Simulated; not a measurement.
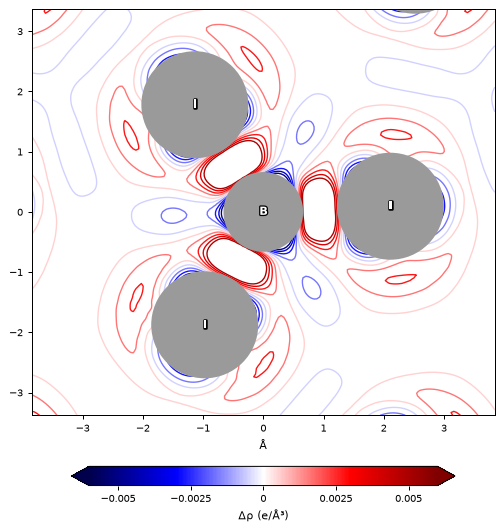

BI3: difference of two self-consistent densities at the same geometry, ρ(r2SCAN) − ρ(PBE), on the (001) plane of the conventional cell. Grey discs cover the cores, where the PAW densities can't be compared. Cores are masked to 0.7 Å (B) and 0.9 Å (I).

Space group P6_3/m. Spin-orbit coupling, left out here, splits and shifts the levels of such heavy elements, by tenths of an eV up to several eV.

Both runs: unnamed code, scalar-relativistic, plane waves and PAW, same cutoff, k-points and PAW files (made with PBE).

**What differs between the two levels of theory?**

Against PBE, and outside the masked cores, the largest gain, 0.012 e/Å³, lies 0.9 Å from a boron nucleus and 1.2 Å from an iodine one, and the largest loss lies at the edge of the masked core of B. Bader charges are B +0.48 and I −0.16 e with PBE and B +0.56 and I −0.19 e with r2SCAN. At this volume the pressure is 1 GPa with PBE and 1 GPa with r2SCAN. The gap on the mesh is 2.56 eV with PBE and 2.91 eV with r2SCAN.

Run times: 2.1 min (r2SCAN) and 110 s (base cell), on 2 threads of Arm Neoverse N1, with other jobs on the host.
